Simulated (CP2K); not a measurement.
**A series of single points on Cu2Se**

System: Cu2Se (3 atoms in the cell).
Method: Kohn-Sham DFT of a periodic cell, PBE, GTH-PBE with UZH-TZVP basis, no spin polarisation (CP2K 2026.2).

The 6 runs differ only in the geometry, by an even scaling of the cell at fixed fractional positions. The structure derives from an entry of the Crystallography Open Database.

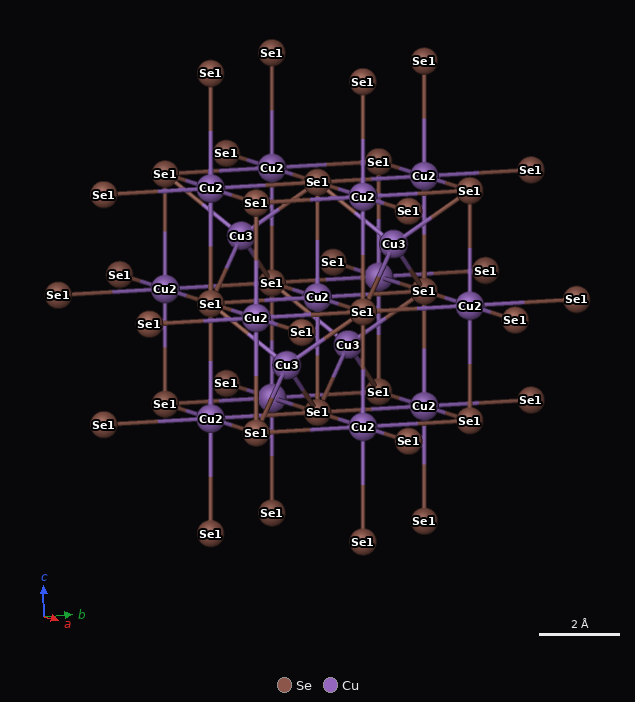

Figure 1. The structure of run 4 (ball-and-stick view of the cell 4 times as large as that of the calculation, set on its symmetry axes, seen slightly off an axis; bonded neighbours outside the cell are drawn too; atoms are numbered from 1 in the order of the input).

### Input of run 4
```
&GLOBAL
  PROJECT cu2se_eos
  RUN_TYPE ENERGY_FORCE
  PRINT_LEVEL LOW
&END GLOBAL
&FORCE_EVAL
  METHOD QS
  STRESS_TENSOR ANALYTICAL
  &DFT
    BASIS_SET_FILE_NAME BASIS_MOLOPT_UZH
    POTENTIAL_FILE_NAME POTENTIAL_UZH
    WFN_RESTART_FILE_NAME previous-RESTART.kp
    &MGRID
      CUTOFF 450
      REL_CUTOFF 60
      NGRIDS 5
    &END MGRID
    &QS
      METHOD GPW
      EPS_DEFAULT 1.0E-10
    &END QS
    &KPOINTS
      SCHEME MONKHORST-PACK 8 8 8
      GAMMA_CENTERED T
      SYMMETRY T
      SYMMETRY_BACKEND SPGLIB
    &END KPOINTS
    &SCF
      SCF_GUESS RESTART
      EPS_SCF 1.0E-6
      MAX_SCF 100
      ADDED_MOS 18
      CHOLESKY OFF
      EPS_EIGVAL 1.0E-7
      &DIAGONALIZATION ON
        ALGORITHM STANDARD
      &END DIAGONALIZATION
      &MIXING ON
        METHOD BROYDEN_MIXING
        ALPHA 0.4
        BETA 1.5
        NBUFFER 8
      &END MIXING
      &SMEAR ON
        METHOD FERMI_DIRAC
        ELECTRONIC_TEMPERATURE [K] 580.226
      &END SMEAR
    &END SCF
    &XC
      &XC_FUNCTIONAL PBE
      &END XC_FUNCTIONAL
    &END XC
    &PRINT
      &KPOINTS ON
      &END KPOINTS
      &MULLIKEN ON
      &END MULLIKEN
      &MO ON
        ENERGIES T
        OCCUPATION_NUMBERS T
        &EACH
          QS_SCF 0
        &END EACH
        ADD_LAST NUMERIC
      &END MO
    &END PRINT
  &END DFT
  &SUBSYS
    &CELL
      ABC 4.1568521051 4.1568521051 4.1568521052
      ALPHA_BETA_GAMMA 59.9999999992 60.0000000000 59.9999999995
      PERIODIC XYZ
    &END CELL
    &COORD
      SCALED
      Se  0.0000000000 0.0000000000 0.0000000000
      Cu  0.5000000000 0.5000000000 0.5000000000
      Cu  0.7500000000 0.7500000000 0.7500000000
    &END COORD
    &KIND Se
      BASIS_SET TZVP-MOLOPT-PBE-GTH-q6
      POTENTIAL GTH-PBE-q6
    &END KIND
    &KIND Cu
      BASIS_SET TZVP-MOLOPT-PBE-GTH-q11
      POTENTIAL GTH-PBE-q11
    &END KIND
    &PRINT
      &ATOMIC_COORDINATES ON
      &END ATOMIC_COORDINATES
      &CELL ON
      &END CELL
    &END PRINT
  &END SUBSYS
  &PRINT
    &FORCES ON
    &END FORCES
    &STRESS_TENSOR ON
    &END STRESS_TENSOR
  &END PRINT
&END FORCE_EVAL
```

Command:
```bash
OMP_NUM_THREADS=1 cp2k.psmp -i cu2se_eos.inp -o cu2se_eos.out
```

Lattice vectors (Å) and fractional positions of run 4:
```
   4.156852    0.000000    0.000000
   2.078426    3.599940    0.000000
   2.078426    1.199980    3.394056
Se  0.000000  0.000000  0.000000
Cu  0.500000  0.500000  0.500000
Cu  0.750000  0.750000  0.750000
```

Run 5 has the same physical settings and fractional positions; its lattice vectors (Å) are:
```
   4.183845    0.000000    0.000000
   2.091923    3.623316    0.000000
   2.091923    1.207772    3.416095
```

### Results, with one run withheld

| run | volume per atom (Å³) | free energy per atom, from the lowest run given (meV) | pressure (GPa) |
| --- | --- | --- | --- |
| 1 | 15.602 | 12.94 | 5.37 |
| 2 | 15.934 | 4.23 | 3.08 |
| 3 | 16.266 | 0.00 | 1.04 |
| 4 | 16.930 | 3.05 | −2.38 |
| 5 | 17.262 | ? | ? |
| 6 | 17.594 | 18.71 | −5.07 |

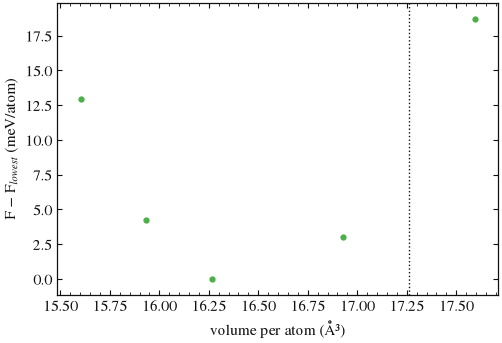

Figure 2. Free energy per atom of the runs given; the dotted line marks run 5.

What should run 5 give?

A cubic polynomial in V^(−2/3) (the Birch–Murnaghan form), fitted to the 5 runs given, misses them by under 0.01 meV per atom. With x = V^(−2/3) − 0.15467 Å⁻², it reads F = −0.59384 + 67.519 x + 4.3054e+05 x² + 1.2131e+06 x³ (meV per atom). At run 5 it gives 9.48 meV per atom, and the run itself gives 9.48. The slope of the fit gives a pressure −dF/dV of −3.81 GPa there, and the run prints −3.81 GPa. The fit has its minimum at 16.452 Å³ per atom, where V d²F/dV² gives 89 GPa: the bulk modulus at this level, since symmetry fixes the shape and the positions.

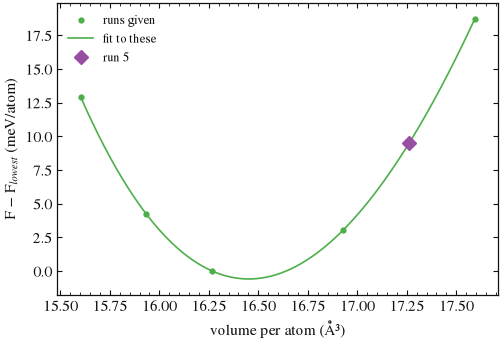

Figure 3. The fit and the withheld run.

### Some lines of the output (run 5)
```
[...]
 CELL| Volume [angstrom^3]:                                            51.785943
 CELL_REF| Volume [angstrom^3]:                                        51.785943
                        Smear method:                                FERMI_DIRAC
  Step     Update method      Time    Convergence         Total energy    Change
  Fermi energy:                                                 0.18488153056195
  Total energy:                                              -105.00707866320701
  Total energy (extrapolated to T->0):                       -105.00699337981945
 MO| E(Fermi):            0.184882 a.u.          5.030882 eV
```

Run times: 6 timed runs behind this (PBE single point; inputs of 3 atoms) took 2.4 to 2.8 min of wall time each (median 2.5 min), on one thread of Arm Neoverse V1. The hosts were shared with other jobs, which can slow a run.
